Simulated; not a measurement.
# Single-point calculation of W$_{2}$N$_{3}$ (part 1 of 2)

The run: single-point calculation of W$_{2}$N$_{3}$ (Cm, 60 atoms in the cell). Method and program: DFT PBE, scalar-relativistic, plane waves, PAW, no spin polarisation.

The structure derives from a Materials Project entry.

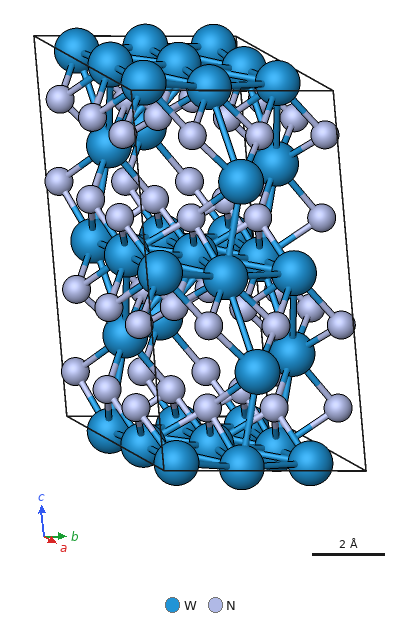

The structure (ball-and-stick view of the cell of the calculation, seen slightly off an axis). An atom can appear more than once, as a periodic image. Near neighbours in the periodic cell (some may lie outside the picture): W has 6 N at 2.09 to 2.13 Å and 7 W at 2.86 to 2.99 Å; W has 6 N at 2.07 to 2.09 Å and 8 W at 2.73 to 2.93 Å; W has 6 N at 1.98 to 2.11 Å and 4 W at 2.73 to 2.99 Å; N has 4 W at 1.98 to 2.13 Å.

Input file:
```yaml
crystal:
  lattice:
    - [7.505041, -4.30584, 0.0]
    - [0.0, 8.611679, 0.0]
    - [-3.369379, 0.0, 10.160965]
  atoms:
    - { symbol: W, position: [0.225229, 0.444081, 0.004536] }
    - { symbol: W, position: [0.225229, 0.444081, 0.504536] }
    - { symbol: W, position: [0.558562, 0.110748, 0.004536] }
    - { symbol: W, position: [0.558562, 0.110748, 0.504536] }
    - { symbol: W, position: [0.891895, 0.777415, 0.004536] }
    - { symbol: W, position: [0.891895, 0.777415, 0.504536] }
    - { symbol: W, position: [0.215009, 0.107505, 0.492143] }
    - { symbol: W, position: [0.215009, 0.107505, 0.992143] }
    - { symbol: W, position: [0.548343, 0.774171, 0.492143] }
    - { symbol: W, position: [0.548343, 0.774171, 0.992143] }
    - { symbol: W, position: [0.881676, 0.440838, 0.492143] }
    - { symbol: W, position: [0.881676, 0.440838, 0.992143] }
    - { symbol: W, position: [0.225229, 0.781148, 0.004536] }
    - { symbol: W, position: [0.225229, 0.781148, 0.504536] }
    - { symbol: W, position: [0.558562, 0.447814, 0.004536] }
    - { symbol: W, position: [0.558562, 0.447814, 0.504536] }
    - { symbol: W, position: [0.891895, 0.114481, 0.004536] }
    - { symbol: W, position: [0.891895, 0.114481, 0.504536] }
    - { symbol: W, position: [0.005441, 0.50272, 0.260696] }
    - { symbol: W, position: [0.005441, 0.50272, 0.760696] }
    - { symbol: W, position: [0.338774, 0.169387, 0.260696] }
    - { symbol: W, position: [0.338774, 0.169387, 0.760696] }
    - { symbol: W, position: [0.672107, 0.836054, 0.260696] }
    - { symbol: W, position: [0.672107, 0.836054, 0.760696] }
    - { symbol: "N", position: [0.270791, 0.635395, 0.374932] }
    - { symbol: "N", position: [0.270791, 0.635395, 0.874932] }
    - { symbol: "N", position: [0.604124, 0.302062, 0.374932] }
    - { symbol: "N", position: [0.604124, 0.302062, 0.874932] }
    - { symbol: "N", position: [0.937457, 0.968729, 0.374932] }
    - { symbol: "N", position: [0.937457, 0.968729, 0.874932] }
    - { symbol: "N", position: [0.28101, 0.307006, 0.373566] }
    - { symbol: "N", position: [0.28101, 0.307006, 0.873566] }
    - { symbol: "N", position: [0.614343, 0.973673, 0.373566] }
    - { symbol: "N", position: [0.614343, 0.973673, 0.873566] }
    - { symbol: "N", position: [0.947677, 0.640339, 0.373566] }
    - { symbol: "N", position: [0.947677, 0.640339, 0.873566] }
    - { symbol: "N", position: [0.28101, 0.974004, 0.373566] }
    - { symbol: "N", position: [0.28101, 0.974004, 0.873566] }
    - { symbol: "N", position: [0.614343, 0.640671, 0.373566] }
    - { symbol: "N", position: [0.614343, 0.640671, 0.873566] }
    - { symbol: "N", position: [0.947677, 0.307337, 0.373566] }
    - { symbol: "N", position: [0.947677, 0.307337, 0.873566] }
    - { symbol: "N", position: [0.051811, 0.684059, 0.125281] }
    - { symbol: "N", position: [0.051811, 0.684059, 0.625281] }
    - { symbol: "N", position: [0.385144, 0.350726, 0.125281] }
    - { symbol: "N", position: [0.385144, 0.350726, 0.625281] }
    - { symbol: "N", position: [0.718478, 0.017393, 0.125281] }
    - { symbol: "N", position: [0.718478, 0.017393, 0.625281] }
    - { symbol: "N", position: [0.064218, 0.032109, 0.126464] }
    - { symbol: "N", position: [0.064218, 0.032109, 0.626464] }
    - { symbol: "N", position: [0.397551, 0.698775, 0.126464] }
    - { symbol: "N", position: [0.397551, 0.698775, 0.626464] }
    - { symbol: "N", position: [0.730884, 0.365442, 0.126464] }
    - { symbol: "N", position: [0.730884, 0.365442, 0.626464] }
    - { symbol: "N", position: [0.051811, 0.367752, 0.125281] }
    - { symbol: "N", position: [0.051811, 0.367752, 0.625281] }
    - { symbol: "N", position: [0.385144, 0.034418, 0.125281] }
    - { symbol: "N", position: [0.385144, 0.034418, 0.625281] }
    - { symbol: "N", position: [0.718478, 0.701085, 0.125281] }
    - { symbol: "N", position: [0.718478, 0.701085, 0.625281] }
basis:
  ecutwfc: 420
  fft_grid_basis: typed
kpoints:
  mp_grid: { grid: [2, 2, 1] }
hamiltonian:
  xc: pbe
  pseudopotentials: { kind: paw }
scf:
  occupations: { method: gaussian, width: 0.05 }
output:
  forces: true
  stress: false
  eigenvalues: true
  bader: false
  write_density: true
  volumetric_format: npy
```

Run on 8 threads of Arm Neoverse N1, 98 GiB of memory available, shared host.

Command:
```bash
dft run input.yaml --threads 8 --pin off --max-ram 16384MiB --backend cpu --events-out ev --progress --plain --runs-dir out
```

The program's output:
```
Warning: the atoms were moved onto the symmetric positions of the space group found under crystal.symmetry.tolerance 1.0e-5 (fractional; no operation is sought that the atoms, as they stand in a round, miss by more than twice it, and no atom is moved by as much as it), and the run uses the moved positions. Before a round's move an operation carried an atom to 9.96e-6 Å from where it should land, the largest such distance. Atom 4 (counting from 0) moved farthest, by 6.26e-6 Å; the longest move in fractions of the cell, of whichever atom, is 0.06 of the tolerance, in 1 round. To run the atoms as typed, lower crystal.symmetry.tolerance until the operations that they miss are no longer found, or set crystal.symmetry.detect: false (a key that needs symmetry detection or time reversal refuses this as the deck is read). The positions used, in the order of the run's atom list: position: [0.22522866666666672, 0.4440811666666667, 0.004536]; position: [0.22522866666666672, 0.4440811666666667, 0.504536]; position: [0.558562, 0.11074783333333335, 0.004536]; position: [0.558562, 0.11074783333333335, 0.504536]; position: [0.8918953333333333, 0.7774145000000001, 0.004536]; position: [0.8918953333333333, 0.7774145000000001, 0.504536]; position: [0.21500933333333333, 0.10750466666666672, 0.492143]; position: [0.21500933333333333, 0.10750466666666672, 0.992143]; position: [0.5483426666666666, 0.7741713333333334, 0.492143]; position: [0.5483426666666666, 0.7741713333333334, 0.992143]; position: [0.881676, 0.440838, 0.492143]; position: [0.881676, 0.440838, 0.992143]; position: [0.22522866666666672, 0.7811475000000001, 0.004536]; position: [0.22522866666666672, 0.7811475000000001, 0.504536]; position: [0.558562, 0.4478141666666667, 0.004536]; position: [0.558562, 0.4478141666666667, 0.504536]; position: [0.8918953333333333, 0.11448083333333332, 0.004536]; position: [0.8918953333333333, 0.11448083333333332, 0.504536]; position: [0.0054406666666666536, 0.5027203333333333, 0.260696]; position: [0.0054406666666666536, 0.5027203333333333, 0.760696]; position: [0.338774, 0.16938700000000007, 0.260696]; position: [0.338774, 0.16938700000000007, 0.760696]; position: [0.6721073333333334, 0.8360536666666667, 0.260696]; position: [0.6721073333333334, 0.8360536666666667, 0.760696]; position: [0.2707906666666666, 0.6353953333333334, 0.374932]; position: [0.2707906666666666, 0.6353953333333334, 0.874932]; position: [0.604124, 0.302062, 0.374932]; position: [0.604124, 0.302062, 0.874932]; position: [0.9374573333333334, 0.9687286666666668, 0.374932]; position: [0.9374573333333334, 0.9687286666666668, 0.874932]; position: [0.28101, 0.307006, 0.373566]; position: [0.28101, 0.307006, 0.873566]; position: [0.6143433333333332, 0.9736726666666667, 0.373566]; position: [0.6143433333333332, 0.9736726666666667, 0.873566]; position: [0.9476766666666666, 0.6403393333333334, 0.373566]; position: [0.9476766666666666, 0.6403393333333334, 0.873566]; position: [0.28101, 0.9740040000000001, 0.373566]; position: [0.28101, 0.9740040000000001, 0.873566]; position: [0.6143433333333332, 0.6406706666666667, 0.373566]; position: [0.6143433333333332, 0.6406706666666667, 0.873566]; position: [0.9476766666666666, 0.30733733333333335, 0.373566]; position: [0.9476766666666666, 0.30733733333333335, 0.873566]; position: [0.051811, 0.6840593333333334, 0.125281]; position: [0.051811, 0.6840593333333334, 0.625281]; position: [0.38514433333333337, 0.350726, 0.125281]; position: [0.38514433333333337, 0.350726, 0.625281]; position: [0.7184776666666667, 0.017392666666666633, 0.125281]; position: [0.7184776666666667, 0.017392666666666633, 0.625281]; position: [0.06421766666666663, 0.032108833333333385, 0.126464]; position: [0.06421766666666663, 0.032108833333333385, 0.626464]; position: [0.397551, 0.6987755000000001, 0.126464]; position: [0.397551, 0.6987755000000001, 0.626464]; position: [0.7308843333333332, 0.3654421666666667, 0.126464]; position: [0.7308843333333332, 0.3654421666666667, 0.626464]; position: [0.051811, 0.3677516666666667, 0.125281]; position: [0.051811, 0.3677516666666667, 0.625281]; position: [0.38514433333333337, 0.03441833333333337, 0.125281]; position: [0.38514433333333337, 0.03441833333333337, 0.625281]; position: [0.7184776666666667, 0.7010850000000001, 0.125281]; position: [0.7184776666666667, 0.7010850000000001, 0.625281]; The lattice was moved too: crystal.lattice keeps the space group found at crystal.symmetry.tolerance 1.0e-5 only nearly: the operation that it misses by the most changes a squared length by the fraction 1.40e-7. The run uses the lattice that is a stretch of the typed one, with no rotation, onto the one that keeps every operation to a double's rounding (on a very oblique basis the stretch itself rounds by more); the deck's lattice vector that moved farthest moved by 3.02e-7 Å. To run the lattice as typed, set crystal.symmetry.tolerance under 1.40e-7, the least fraction by which an operation that the lattice misses changes a squared length (the same key also sets how far an atom may lie from its image, so lowering it can lose operations that the atoms keep only within it), or set crystal.symmetry.detect: false, as for the atoms. crystal.lattice made exact, in Å and degrees: [[7.505040856568435, -4.305839749999998, -4.7561949579081664e-8], [2.868631561446553e-7, 8.611678999999995, 9.512390744260243e-8], [-3.369379, 6.617444900424221e-23, 10.160965]]. Pasted over the deck's crystal.lattice, beside positions in fractional coordinates, it runs the same cell (given as lengths and angles, that cell in the form's own orientation, a rigid turn of the misfit's size from the one run here, for which a checkpoint.post_process_only pass over this run's state can be refused: where this run relaxes nothing, give such a pass this deck's own crystal.lattice, as typed; behind a relaxation, as crystal.lattice, the state's own cell, identity.cell in its checkpoint.json), and a matrix so pasted ends this notice, except on a very skew basis of the lattice, where the rounding of the pasted numbers themselves can read as a misfit: the cell is then moved again, and that move is told again. The lattice as run is in this notice's lattice.as_run_ang field (Run.prep()["deck_notices"] in Python, the deck_notice line of an events file, deck_notices of dft run --dry-run=json, or deck_notices in record.json in the deck's checkpoint.write directory).
Engine: dft, aarch64-unknown-linux-gnu
Pseudopotentials: kind: paw
Pseudopotential: W, paw, valence charge 14, recommended cutoff 420 eV (normal), W.paw
Pseudopotential: N, paw, valence charge 5, recommended cutoff 420 eV (normal), N.paw
Functional definition: PBE
  parameter kappa = 0.804
  parameter beta = 0.06672455060314922
  exchange = pbe_x(kappa = kappa, mu = beta*pi^2/3)
  correlation = pbe_c(beta = beta)
Crystal: 60 atoms, lattice volume = 656.713 Å³
Basis set: ecut = 420 eV, 12829 PW (Γ), exchange–correlation on 120×120×144 points (8 copies of the dense FFT grid, shifted against one another)
Bands: 318, of which v1, the nominal top of the filled ones, is band 258 counted from 1 (257 counted from 0)
Symmetry: 12 space group operations
Space group: Cm (ITA 8), of the structure as read, at distance tolerance 8.7e-5 Å
k-points: 3 of 4
Non-local potential: W, projectors of the file, l = 0: 3, l = 1: 2, l = 2: 2, l = 3: 1
Non-local potential: N, projectors of the file, l = 0: 2, l = 1: 2, l = 2: 1
PAW form: soft (Blöchl's): semilocal exchange-correlation on the pseudo side does not see the compensation charge
PAW one-centre angular grid: W, 590 points (default); XC on 64 Gauss nodes
PAW one-centre angular grid: N, 110 points (default); XC on 64 Gauss nodes
Initial density: superposition of atomic densities (neutral atoms: chi_scale 0, normalization atom), corrected by the library's trained network
Initial wavefunctions: pseudopotential atomic-orbital guess
Functional: x = pbe(κ = 0.804, μ = 0.2195149727645171), c = pbe(β = 0.06672455060314922)
SCF iter   1: F=—  HF=-263086.994211 eV  |F-HF|=—  |Δ(HF+E_count)|=         —  Δρ=1.60e-2  dr2=3.54e0  ethr=1.77e-3  ⟨swp⟩=7.0  Hψ=3823  notcnv=0  defer=52
preconditioner: auto → Resta (q_TF=auto, 2.621 Å⁻¹)  ε∞=8.3  [insulator: Δε(μ)=0.285 eV  Ē_g=9.648 eV  σ=0.050 eV  W_gap=1.00  n_scr=208 (ndim 8)  ℏωp=26.1 eV  f_vac=0.026  D(μ)=0.00/eV (n_scr^D=0)  ε∞_Penn≈8.3]
SCF iter   2: F=—  HF=-263086.482910 eV  |F-HF|=—  |Δ(HF+E_count)|=   5.11e-1  Δρ=5.52e-3  dr2=1.03e-1  ethr=6.86e-4  ⟨swp⟩=2.0  Hψ=1133  notcnv=0  defer=146
SCF iter   3: F=—  HF=-263086.498246 eV  |F-HF|=—  |Δ(HF+E_count)|=   1.53e-2  Δρ=2.99e-3  dr2=3.22e-2  ethr=2.00e-5  ⟨swp⟩=2.0  Hψ=1185  notcnv=0  defer=89
automatic band count: iteration 3 solves 299 bands in place of 318: the levels show a gap, and the empty bands left out lie too high to hold charge; the band table lists the bands solved (type scf.n_extra_bands for more)
SCF iter   4: F=—  HF=-263086.504457 eV  |F-HF|=—  |Δ(HF+E_count)|=   6.21e-3  Δρ=8.37e-4  dr2=6.33e-3  ethr=6.23e-6  ⟨swp⟩=2.0  Hψ=1581  notcnv=0  defer=89
SCF iter   5: F=—  HF=-263086.503426 eV  |F-HF|=—  |Δ(HF+E_count)|=   1.03e-3  Δρ=2.31e-4  dr2=3.76e-4  ethr=1.23e-6  ⟨swp⟩=2.0  Hψ=1269  notcnv=0  defer=89
SCF iter   6: F=—  HF=-263086.503352 eV  |F-HF|=—  |Δ(HF+E_count)|=   7.39e-5  Δρ=1.16e-4  dr2=1.33e-4  ethr=7.28e-8  ⟨swp⟩=2.0  Hψ=1582  notcnv=0  defer=89
SCF iter   7: F=—  HF=-263086.503337 eV  |F-HF|=—  |Δ(HF+E_count)|=   1.49e-5  Δρ=3.69e-5  dr2=1.45e-5  ethr=2.59e-8  ⟨swp⟩=2.0  Hψ=1255  notcnv=0  defer=89
SCF iter   8: F=—  HF=-263086.502546 eV  |F-HF|=—  |Δ(HF+E_count)|=   7.91e-4  Δρ=1.46e-5  dr2=2.14e-6  ethr=2.81e-9  ⟨swp⟩=2.0  Hψ=1506  notcnv=0  defer=89
SCF iter   9: F=—  HF=-263086.502547 eV  |F-HF|=—  |Δ(HF+E_count)|=   8.09e-7  Δρ=7.48e-6  dr2=5.36e-7  ethr=4.14e-10  ⟨swp⟩=2.3  Hψ=1295  notcnv=0  defer=89
SCF iter  10: F=—  HF=-263086.502547 eV  |F-HF|=—  |Δ(HF+E_count)|=  2.91e-10  Δρ=4.01e-6  dr2=1.26e-7  ethr=1.04e-10  ⟨swp⟩=2.0  Hψ=1293  notcnv=0  defer=89
SCF iter  11: F=-263086.502547 eV  HF=-263086.502547 eV  |F-HF|=6.98e-10  |Δ(HF+E_count)|=   1.03e-8  Δρ=1.30e-6  dr2=1.25e-8  ethr=1.94e-11  ⟨swp⟩=12.3  Hψ=3469  notcnv=0
SCF 1 converged in 11 iterations: F = -263086.502547 eV  dr2 = 1.25e-8
  greatest PAW one-centre occupation: 1.000 electrons in one spin orbital (limit 2), on the W atom at site 23 (counted from 0), in its partial waves of l = 0
```

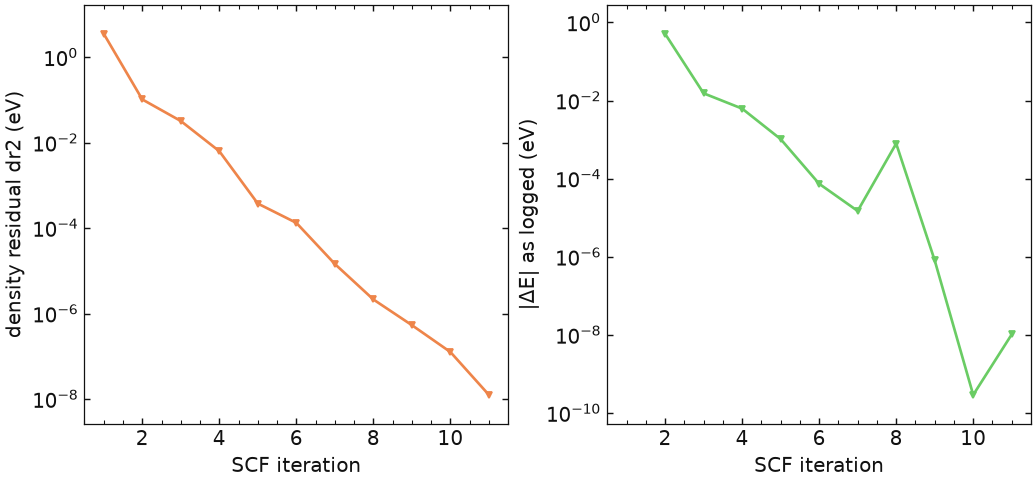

Convergence of the self-consistent field: density residual dr2 and size of the energy change against the SCF iteration. The residual falls at every step.

```
SCF converged after 11 iterations
Free energy (F): -263086.502547 eV
Harris-Foulkes:  -263086.502547 eV  (|F-HF|=6.98e-10)
Internal energy: -263086.502540 eV  (E = F + TS)
E sigma→0 (E₀):  -263086.502544 eV
Entropy (-TS):   -0.000007 eV (-0.000 meV/atom)
Fermi energy:    16.770488 eV
--- Per-component energies (eV) ---
  E_band       = -3000.885560
  E_kinetic    = 15526.006536
  E_local      = -29090.780851  (includes V_loc(G=0)·N_el)
  E_nonlocal   = 1613.241853
  E_hartree    = 10554.347796
  E_xc         = -8578.986189
  E_vxc        = -8492.146008  (∫ρ·V_xc dr)
  E_paw        = -210062.497835  (= ΣΔE_a)
  E_vpaw       = -3665.904745  (= ΣTr[D̂ρ^β])
  E_aug_tail   = 0.002357  (compensation charges beyond the density's cutoff)
  E_ewald      = -43047.836208
  E_smearing   = -0.000007  (= −TS)
  E_closure    = 0.000000  (closes the sum)
  Σ components = -263086.502547   (vs F -263086.502547, Δ=0.00e0)
```

Timing: the run behind this (60 atoms in its input) needed 16 s on 8 threads of Arm Neoverse N1. The machine was shared with other jobs. The program was a development build.
